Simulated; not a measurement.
Single-point calculation of TaN (part 3 of 3)

The same run, continued: TaN (P-62m, 6 atoms in the cell); DFT LDA+U, scalar-relativistic, plane waves, PAW, Ueff = 3 eV on Ta atom 1 d; Ueff = 3 eV on Ta atom 2 d; Ueff = 3 eV on Ta atom 3 d, spin-polarised; cutoff 420 eV, 4×4×6 k-mesh, Gaussian smearing of 0.05 eV, collinear spins. The structure derives from an entry of the Crystallography Open Database. It belongs to a series of runs on one base structure; here: random orbitals: harmonics, high filling.

What the program printed, continued
```
  k-point 1 ↑: bands = ["-50.0642", "-50.0187", "-49.4636", "-16.8406", "-16.8406", "-16.5603", "-16.4956", "-16.4956", "-16.4296", "-16.1267", "-16.1267", "-15.6421", "1.8511", "4.0953", "4.0953", "11.0015", "12.5805", "12.5805", "13.2201", "13.7001", "13.7001", "14.1558", "14.4122", "14.4122", "17.0873", "18.0482", "18.0482", "18.6679", "21.1033", "21.1033", "21.5474", "21.5474", "21.6848", "22.4622", "23.1833", "23.1833"]
  k-point 2 ↑: bands = ["-50.0403", "-49.9978", "-49.4442", "-16.9822", "-16.8117", "-16.7705", "-16.7705", "-16.4073", "-16.4073", "-16.1320", "-16.1320", "-15.9736", "2.9941", "3.8378", "3.8378", "11.4802", "11.9568", "11.9568", "12.9078", "12.9078", "12.9879", "14.6639", "14.6639", "14.7449", "17.3324", "17.3324", "19.6444", "21.2154", "21.2154", "21.2705", "21.8100", "21.8100", "22.8488", "23.0781", "23.0781", "23.5711"]
  k-point 39 ↓: bands = ["-50.0116", "-50.0002", "-49.4311", "-17.1452", "-17.0566", "-16.7635", "-16.6660", "-16.4558", "-16.3265", "-16.1414", "-16.1144", "-16.1054", "3.4101", "3.8133", "4.0853", "10.9051", "11.7973", "11.8885", "12.0696", "12.6251", "13.3287", "14.1067", "14.8065", "15.5947", "16.4043", "17.6582", "18.7083", "20.0858", "21.0386", "22.7953", "22.8682", "22.9567", "23.1497", "23.7411", "24.4198", "25.0987"]
Occupation matrices written to [file]
--- Löwdin populations: 6 sites ---
  site symbol       q [e]    m [muB]
     0     Ta     12.1310     0.0000
     1     Ta     12.1310    -0.0000
     2     Ta     12.3661     0.0000
     3      N      5.6955    -0.0000
     4      N      5.6955    -0.0000
     5      N      5.6955    -0.0000
  spilling = 0.005286 (of n_electrons = 54.000000)
--- Occupation matrices: 3 shells (run DFT+U table (all-electron-ortho-atomic); ε = 5.55e-4) ---
  Ta0 d_5D: site group C3h (-6)
  Ta0 d_5D up     Tr n = 1.8361  λ = 0.306 0.306 0.386 0.386 0.453  [2× xz 0.50 E''(1.00) | 2× x2-y2 0.50 E'(1.00) | z2 1.00 A'(1.00)]
  Ta0 d_5D dn     Tr n = 1.8361  λ = 0.306 0.306 0.386 0.386 0.453  [2× xz 0.50 E''(1.00) | 2× x2-y2 0.50 E'(1.00) | z2 1.00 A'(1.00)]
  specified occupation → Ta0 d_5D up: matrix, ‖Δ‖_F = 1.0889, Tr Δ = +0.1639, displaced = 1.1666, d_λ = 0.9515; orbital distance = 1.5811
  specified occupation → Ta0 d_5D dn: matrix, ‖Δ‖_F = 0.7864, Tr Δ = -1.7361, displaced = 0.8681, d_λ = 0.7864; orbital distance = 0.0000
  Ta1 d_5D: site group C3h (-6)
  Ta1 d_5D up     Tr n = 1.8361  λ = 0.306 0.306 0.386 0.386 0.453  [2× xz 0.50 E''(1.00) | 2× x2-y2 0.50 E'(1.00) | z2 1.00 A'(1.00)]
  Ta1 d_5D dn     Tr n = 1.8361  λ = 0.306 0.306 0.386 0.386 0.453  [2× xz 0.50 E''(1.00) | 2× x2-y2 0.50 E'(1.00) | z2 1.00 A'(1.00)]
  specified occupation → Ta1 d_5D up: matrix, ‖Δ‖_F = 0.9515, Tr Δ = +0.1639, displaced = 1.0190, d_λ = 0.9515; orbital distance = 0.7071
  specified occupation → Ta1 d_5D dn: matrix, ‖Δ‖_F = 0.7864, Tr Δ = -1.7361, displaced = 0.8681, d_λ = 0.7864; orbital distance = 0.0000
  Ta2 d_5D: site group D3h (-6m2)
  Ta2 d_5D up     Tr n = 1.8910  λ = 0.340 0.340 0.357 0.357 0.497  [2× x2-y2 0.50 E'(1.00) | 2× xz 0.50 E''(1.00) | z2 1.00 A1'(1.00)]
  Ta2 d_5D dn     Tr n = 1.8910  λ = 0.340 0.340 0.357 0.357 0.497  [2× x2-y2 0.50 E'(1.00) | 2× xz 0.50 E''(1.00) | z2 1.00 A1'(1.00)]
  specified occupation → Ta2 d_5D up: matrix, ‖Δ‖_F = 1.1026, Tr Δ = +0.1090, displaced = 1.1883, d_λ = 0.9582; orbital distance = 1.5811
  specified occupation → Ta2 d_5D dn: matrix, ‖Δ‖_F = 0.8120, Tr Δ = -1.7910, displaced = 0.8955, d_λ = 0.8120; orbital distance = 0.0000
  Tr n, λ and their labels are of the run-group-symmetrised matrices; stabiliser: 24 of 24 elements of G0×{1,Θ} (closed), max defect 4.7e-6 at τ = 1.2e-4
```

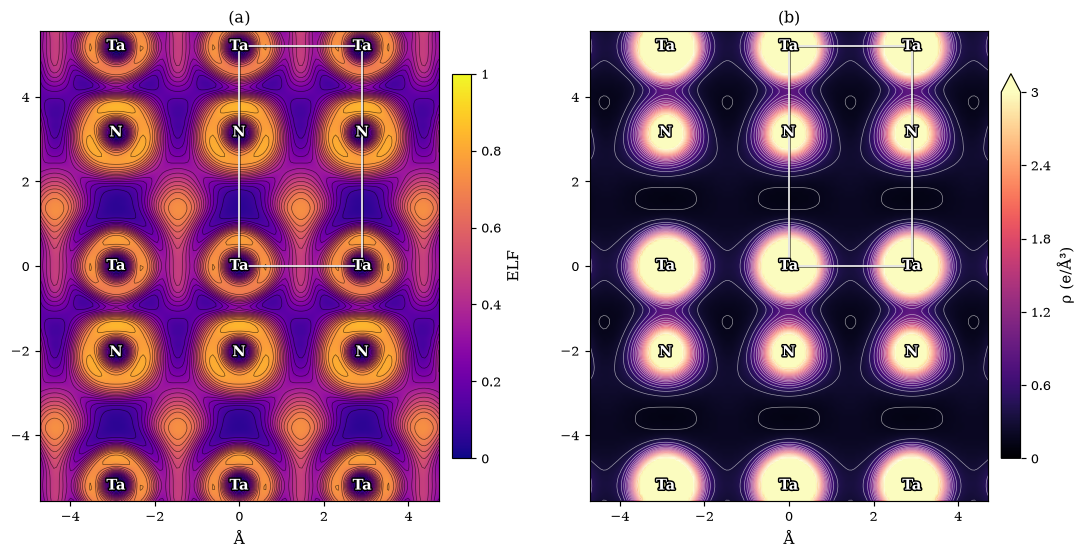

*(a) electron localisation function; (b) valence electron density on the (11̄0) plane of the conventional cell.*

The plane passes through Ta and N nuclei. Ta–N (2.04 Å): ρ is about 0.87 e/Å³ halfway; the ELF is about 0.30 at the midpoint (a polar contact without a shared pair, in a metal). Ta–Ta (2.91 Å): ρ at the midpoint is about 0.34 e/Å³; the ELF is about 0.45 at the midpoint; no localised pair between them. Away from the nuclei the density in this plane falls to 0.11 e/Å³ at its lowest.  The strong features right at Ta lie inside the PAW spheres (semicore, d or f shells) and say nothing about bonding. In a PAW calculation such maps are meaningful between the atoms, not at the nuclei.

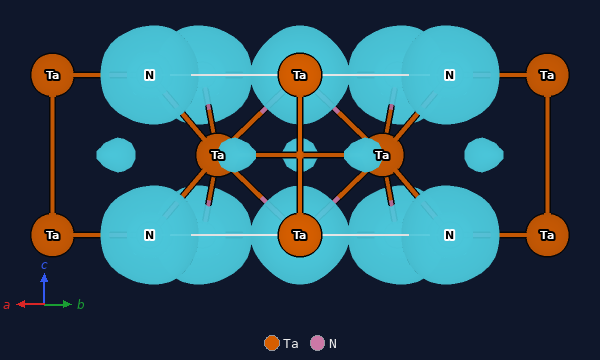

*Isosurface of the electron localisation function at 0.65 (cyan), seen along [110]. Only the valence region is drawn (cores and ρ < 0.01 e/Å³ removed). Sticks mark near contacts. The outline is the cell set on symmetry axes.*

Along the contacts the grid gives the following. Ta–N (2.04 Å): the ELF is about 0.30 at the midpoint (no shared pair; the contact is polar). Ta–Ta (2.91 Å): the ELF is about 0.25 at the midpoint (no shared electron pair).

This output came from the following input.

The input
```yaml
crystal:
  lattice:
    - [5.19600015, 0.0, 0.0]
    - [-2.59800008, 4.49986813, 0.0]
    - [0.0, 0.0, 2.9109996]
  atoms:
    - { symbol: Ta, position: [0.3333333333, 0.6666666667, 0.5], spin: 2.0 }
    - { symbol: Ta, position: [0.6666666667, 0.3333333333, 0.5], spin: 2.0 }
    - { symbol: Ta, position: [0.0, 0.0, 0.0], spin: 2.0 }
    - { symbol: "N", position: [0.39285, 0.0, 0.0] }
    - { symbol: "N", position: [0.60715, 0.60715, 0.0] }
    - { symbol: "N", position: [0.0, 0.39285, 0.0] }
basis:
  ecutwfc: 420
  ecutrho_ratio: 4
kpoints:
  mp_grid: { grid: [4, 4, 6] }
hamiltonian:
  xc: lda
  hubbard:
    sites:
      - { site: 0, l: d, u_eff: 3.0, starting_ns: [{ spin: up, occupation_matrix: s0up }, { spin: down, occupation_matrix: s0down }] }
      - { site: 1, l: d, u_eff: 3.0, starting_ns: [{ spin: up, occupation_matrix: s1up }, { spin: down, occupation_matrix: s1down }] }
      - { site: 2, l: d, u_eff: 3.0, starting_ns: [{ spin: up, occupation_matrix: s2up }, { spin: down, occupation_matrix: s2down }] }
    occupation_matrices:
      s0up:
        matrix:
          - [0.02, 0.0, 0.0, 0.0, 0.0]
          - [0.0, 0.97, 0.0, 0.0, 0.0]
          - [0.0, 0.0, 0.02, 0.0, 0.0]
          - [0.0, 0.0, 0.0, 0.02, 0.0]
          - [0.0, 0.0, 0.0, 0.0, 0.97]
      s0down:
        matrix:
          - [0.02, 0.0, 0.0, 0.0, 0.0]
          - [0.0, 0.02, 0.0, 0.0, 0.0]
          - [0.0, 0.0, 0.02, 0.0, 0.0]
          - [0.0, 0.0, 0.0, 0.02, 0.0]
          - [0.0, 0.0, 0.0, 0.0, 0.02]
      s1up:
        matrix:
          - [0.97, 0.0, 0.0, 0.0, 0.0]
          - [0.0, 0.02, 0.0, 0.0, 0.0]
          - [0.0, 0.0, 0.02, 0.0, 0.0]
          - [0.0, 0.0, 0.0, 0.97, 0.0]
          - [0.0, 0.0, 0.0, 0.0, 0.02]
      s1down:
        matrix:
          - [0.02, 0.0, 0.0, 0.0, 0.0]
          - [0.0, 0.02, 0.0, 0.0, 0.0]
          - [0.0, 0.0, 0.02, 0.0, 0.0]
          - [0.0, 0.0, 0.0, 0.02, 0.0]
          - [0.0, 0.0, 0.0, 0.0, 0.02]
      s2up:
        matrix:
          - [0.02, 0.0, 0.0, 0.0, 0.0]
          - [0.0, 0.97, 0.0, 0.0, 0.0]
          - [0.0, 0.0, 0.02, 0.0, 0.0]
          - [0.0, 0.0, 0.0, 0.02, 0.0]
          - [0.0, 0.0, 0.0, 0.0, 0.97]
      s2down:
        matrix:
          - [0.02, 0.0, 0.0, 0.0, 0.0]
          - [0.0, 0.02, 0.0, 0.0, 0.0]
          - [0.0, 0.0, 0.02, 0.0, 0.0]
          - [0.0, 0.0, 0.0, 0.02, 0.0]
          - [0.0, 0.0, 0.0, 0.0, 0.02]
    ns_hold: until_converged
scf:
  occupations: { method: gaussian, width: 0.05 }
  lower_state_search: "off"
  max_iter: 150
output:
  forces: true
  stress: true
  eigenvalues: true
  populations: true
  hubbard: { sites: [{ site: 0, l: d }, { site: 1, l: d }, { site: 2, l: d }] }
  write_density: true
  write_potential: true
  elf: true
  volumetric_format: npy
magnetization:
  spin_polarized: true
```

Launch command:
```bash
dft run input.yaml --threads 4 --pin off --max-ram 6144MiB --backend cpu --events-out ev --progress --plain --runs-dir out
```

Summary

- outcome: converged
- space group (tolerance 0.01 Å): P-62m (189)
- electrons treated: 54
- free energy: −30167.3273 eV
- Fermi energy: 19.636 eV
- gap on the k-point mesh: none (metallic)
- net moment of the cell: 0.00 μB
- integrated absolute moment: 0.00 μB
- pressure: −7.34 GPa
- largest force (length of the vector): 0.052 eV/Å
- hardware: 4 threads of Arm Neoverse V1, 24 GiB of memory available, shared host
- wall time: 23 s (CPU time 91 s)
- peak memory: 0.48 GiB

Remarks

Warnings of the run: starting moments were lost or changed; the typed occupations were not kept; the occupation matrices lower the symmetry. Spin–orbit coupling is left out, which matters for Ta. The cell is under a tension of 7.3 GPa at this level, so it is not at its volume of zero pressure.
